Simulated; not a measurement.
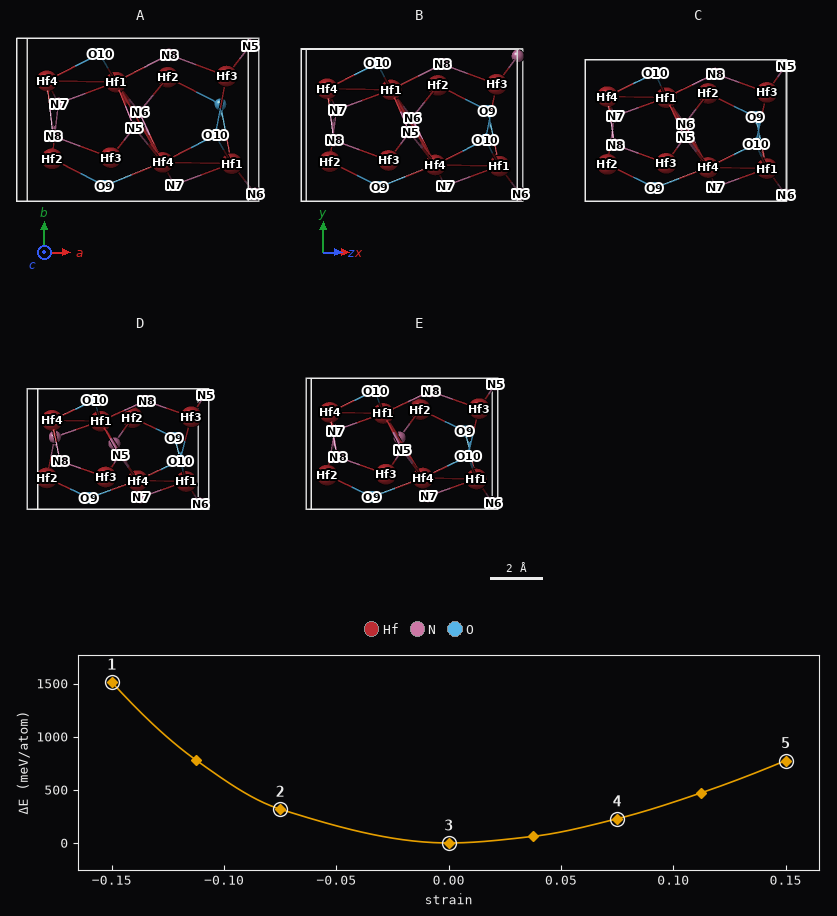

Energy scan for crystalline Hf2N2O (Cc), in which the cell is strained equally along x and y, with the atoms kept at their fractional coordinates. x, y and z are the Cartesian axes of the input. The frames are shuffled; the numbered points of the plot belong to them. Style: ball-and-stick. Shown: the conventional cell (2 times the calculation's cell), along the c axis. Lengths and directions refer to the drawn axes.

Method: DFT r2SCAN, scalar-relativistic, plane waves, PAW. (plane-wave cutoff 500 eV; k-point mesh 6 × 6 × 6; occupations gaussian; smearing width 0.05 eV; no spin polarisation). Energies (free energies at the smearing named) are counted from the relaxed crystal.

Which frame belongs to which numbered point?

Answer. Point 1 is frame D (the strain −0.15, 1514 meV/atom); 2 is frame E (the strain −0.075, 318 meV/atom); 3 is frame C (the strain 0.00, 0 meV/atom); 4 is frame B (the strain 0.075, 228 meV/atom); 5 is frame A (the strain 0.15, 775 meV/atom). The lowest computed point lies at the strain 0.00 (0 meV/atom). The end points stand at 1514 meV/atom (−0.15) and 775 meV/atom (0.15). The distortion keeps the space group Cc. At the strain −0.15 the cell of the drawing goes a 9.349 → 7.946 Å, b 5.507 → 4.681 Å, c 5.834 → 5.584 Å, β 123.3° → 119.1°.

Cost: 8 of the runs behind this (r2SCAN single point; inputs of 10 atoms) took 45 to 89 s of wall time each (median 65 s), on 2 threads of Intel Xeon at 2.7 GHz. Launch command: `dft run input.yaml --threads 2 --pin off --max-ram 5120MiB --backend cpu --events-out ev --progress --plain --runs-dir out`. The hosts were shared, and the program was a development build.
